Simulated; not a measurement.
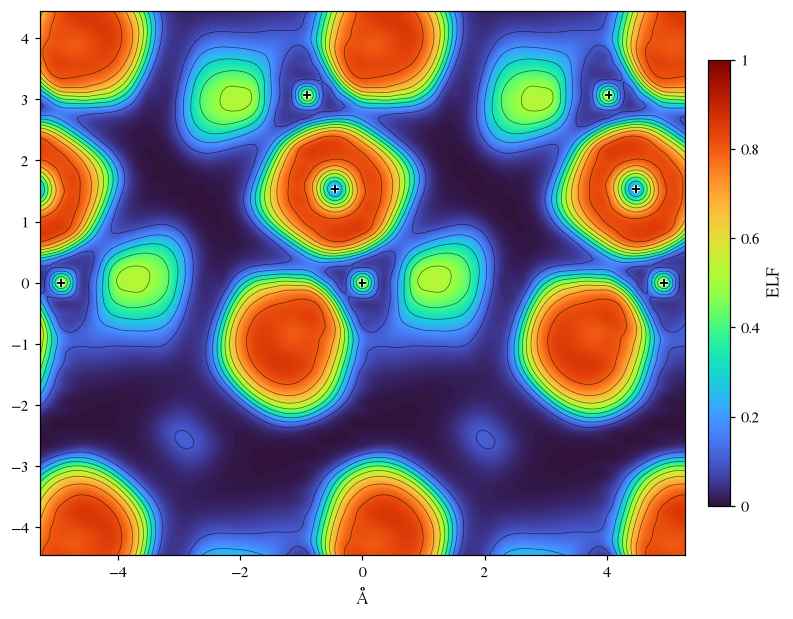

The ELF on a plane through atoms (crosses mark nuclei in the plane).

These are results of an electronic-structure code, DFT r2SCAN, scalar-relativistic, plane waves, PAW, not measurements.

Candidates:
A. InSe, a = 4.05 Å, b = 4.05 Å, c = 18.05 Å, α = 90.00°, β = 90.00°, γ = 120.00°. Space group P-6m2; a structure from a database of computed crystals, not necessarily the ambient phase.
B. SiO₂, a = 4.93 Å, b = 8.82 Å, c = 8.20 Å, α = 90.00°, β = 90.00°, γ = 90.01°. Space group C222₁; a structure from a database of computed crystals, not necessarily the ambient phase.

Question: Which candidate gave the map?

Answer: Candidate B: SiO₂ on the (010) plane of the conventional cell, which holds Si and O. Si–O (1.60 Å): the ELF peaks at about 0.85 between the atoms; a polar covalent bond.

Time and hardware: of two timed runs behind this, the shorter took 61 s of wall time and the longer 80 s, on 2 threads of Intel Xeon Platinum 8259CL (Skylake/Cascade Lake) or Intel Xeon Platinum 8488C (Sapphire Rapids). Shared hosts; development build.
